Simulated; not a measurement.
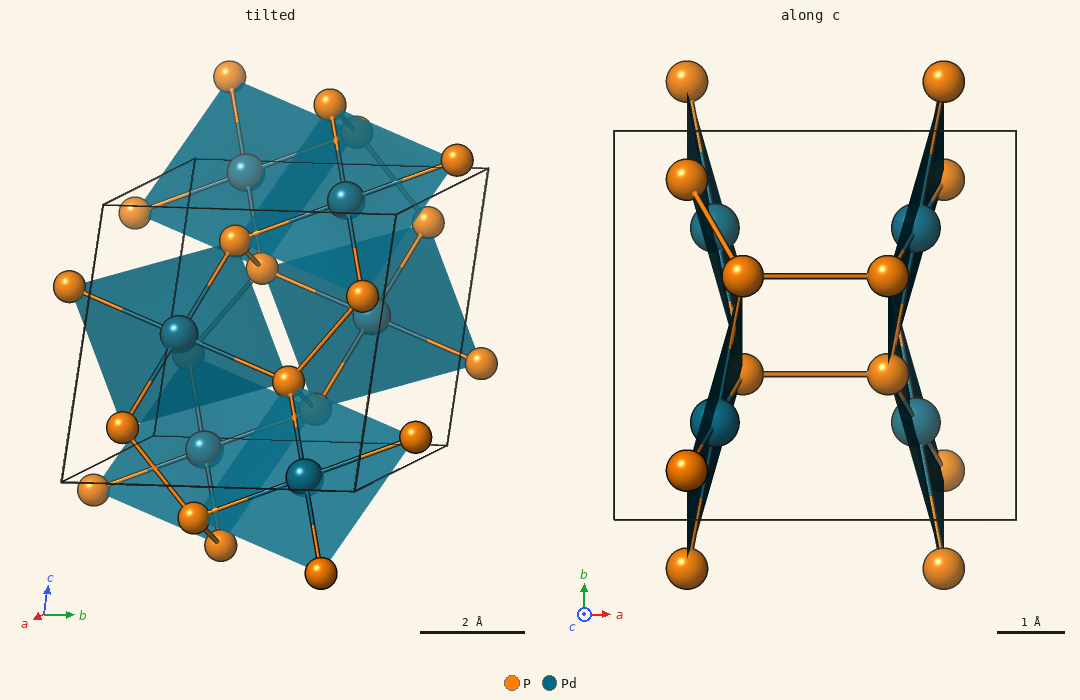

The image is a polyhedral drawing of a crystal, viewed slightly off an axis and along the c axis. The box is the conventional unit cell; atoms on or close to its faces, edges and corners are drawn wherever they repeat. Some atoms of the next cells are drawn as well.

P₂Pd, space group C2/c (No. 15), a = 7.219 Å, b = 5.864 Å, c = 5.965 Å, α = 90.00°, β = 122.89°, γ = 90.00°. Its origin is a structure listed in the Materials Project. The cell was then strained or its atoms displaced on purpose. It was the input of a calculation with the program.

This one geometry was computed with an electronic-structure code (DFT, plane waves, PAW) at three levels of theory: HSE06, r2SCAN and PBE. It was relaxed with r2SCAN and then strained.

**Which level gives the highest pressure at this volume, and what does that say about its equilibrium volume?**

Highest: PBE (-2.6 GPa), which points to the largest equilibrium volume. Lowest, with the smallest volume: HSE06 (-5.8 GPa). Levels within 0.5 GPa of each other can't be told apart.

**How does the band gap change with the level of theory?**

PBE: a gap of 0.30 eV, indirect; r2SCAN: a gap of 0.52 eV, indirect; HSE06: a gap of 0.96 eV, indirect.

**Collect the results in a table.**

| level | cutoff (eV) | k-mesh of the run's cell | gap (eV) | pressure (GPa) |
| --- | --- | --- | --- | --- |
| HSE06 | 420 | 4×4×4 | 0.96 | -5.8 |
| r2SCAN | 500 | 6×6×6 | 0.52 | -4.5 |
| PBE | 420 | 6×6×6 | 0.30 | -2.6 |

Gaps are taken on the k-mesh, the band path or extra points of each run.

Wall time of the runs with 6 atoms in the input: PBE single point, 4.2 s; r2SCAN single point, 11 s; HSE06 single point, 81 s. They ran on 4 threads of Arm Neoverse V2. Launch command: `dft run input.yaml --threads 4 --pin off --max-ram 4608MiB --backend cpu --events-out ev --progress --plain --runs-dir out`. The times give a sense of scale, and aren't a controlled comparison. The hosts were shared with other jobs. The program was a development build.
